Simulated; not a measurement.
Structure data:

```
Ba Al Ge
1.0
     4.38231    0.00000    0.00000
     0.00000    7.59038    0.00000
    -0.31042    0.00000    5.17370
Ba Al Ge
2 2 2
Direct
  0.50000 0.50014 0.00000
  0.00000 0.00014 0.00000
  0.50000 0.83316 0.50000
  0.00000 0.33316 0.50000
  0.50000 0.16671 0.50000
  0.00000 0.66671 0.50000
```

Question: Before looking at a picture, describe the arrangement of atoms.

Answer: The formula is BaAlGe. The lattice is base-centred monoclinic and the space group C2 (No. 5). With Z = 2, the cell contains 2 Ba, 2 Al, 2 Ge. Each Ba has six Al and six Ge (3.53 to 3.72 Å to Al, 3.53 to 3.71 Å to Ge). The Al atoms are each bonded to six Ba and three Ge (3.53 to 3.72 Å to Ba, 2.53 Å to Ge). The neighbours of Ge are six Ba and three Al (3.53 to 3.71 Å to Ba, 2.53 Å to Al). With all bonds counted the structure is a three-dimensional framework. Leaving out the bonds to Ba, what remains is AlGe layers parallel to (001).

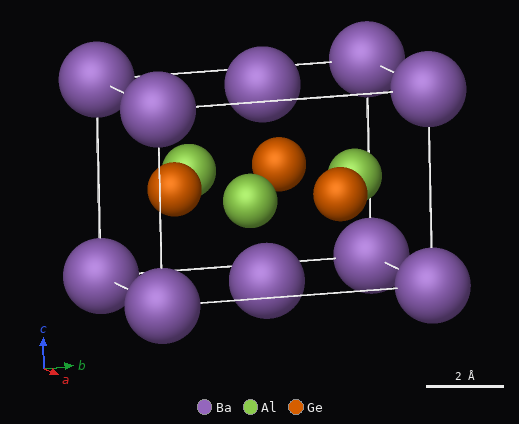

Shown here is a spheres-only view of the crystal, taken slightly off an axis. One conventional unit cell is framed, with atoms on its boundary repeated. Colours: barium purple, aluminium green, germanium orange.

Its origin is a structure listed in the Materials Project. The cell was then strained or its atoms displaced on purpose. The atoms were relaxed in a fixed cell with DFT PBE, scalar-relativistic, plane waves, PAW.

Cost: the PBE relaxation behind this (3 atoms in its input) needed 2.2 min of wall time on one thread (processor not recorded). The program was a development build.
